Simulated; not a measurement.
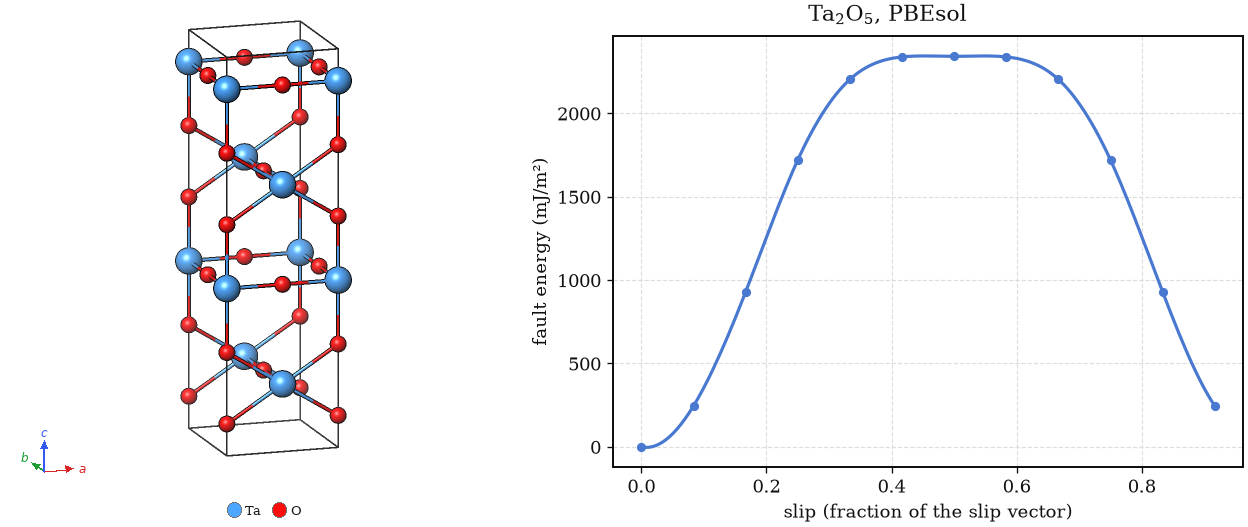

The picture above shows the fault energy against slip for Ta₂O₅, space group Pmmm (No. 47). The cell is drawn beside the plot.

The given structure:
```
CELL_PARAMETERS angstrom
-3.66999 0.00000 0.00000
0.00000 -3.85909 0.00000
0.00000 0.00000 12.86696
ATOMIC_POSITIONS crystal
Ta 0.50000 0.00000 0.16980
Ta 0.50000 0.00000 0.66980
Ta 0.00000 0.00000 0.91980
Ta 0.00000 0.00000 0.41980
O 0.50000 0.50000 0.16980
O 0.50000 0.50000 0.66980
O 0.00000 0.00000 0.25943
O 0.00000 0.00000 0.75943
O 0.00000 0.50000 0.91980
O 0.00000 0.50000 0.41980
O 0.50000 0.00000 0.91980
O 0.50000 0.00000 0.41980
O 0.00000 0.00000 0.08017
O 0.00000 0.00000 0.58017
```

Calculation: rigid slide of a crystal across a plane by tilting cell vector c, one fault a cell, unrelaxed, by plane-wave density functional theory with PAW datasets, free energies less that of the undisturbed cell; scalar-relativistic. Level: PBEsol, no spin polarisation.

- wave cutoff: 420 eV
- k mesh: 9×9×3
- occupations: Gaussian
- smearing width: 0.03 eV
- k shift: (0, 0, 0) (mesh steps)
- start: relaxed
- height of the cut: 0 (fraction of cell vector c)
- slip vector: (1, -1) (multiples of cell vectors a and b)

The points at slip 0.5833, 0.6667, 0.75, 0.8333 and 0.9167 follow from computed ones by symmetry.

### How high is the barrier to slip, and is there a metastable fault?

The highest fault energy among the points, the barrier to rigid slip along this vector, is 2340 mJ/m² at slip 0.5; no local minimum, hence no metastable fault, shows among the points.

### What does the calculation give for the spacing at cut?

2.06 Å.

Keep in mind: gap closes along the scan on a mesh chosen for the insulator; narrow smearing for a metal; odd k mesh can miss points on the zone edge.

Time and hardware: 7 of the runs behind this (PBEsol single point; inputs of 14 atoms) needed 13 to 52 s of wall time each (median 41 s), on 2 threads of Intel Xeon 6975P-C (Granite Rapids). Launch command: `dft run input.yaml --threads 2 --pin off --max-ram 5120MiB --backend cpu --events-out ev --progress --plain --runs-dir out`. The hosts were shared, and the program was a development build.
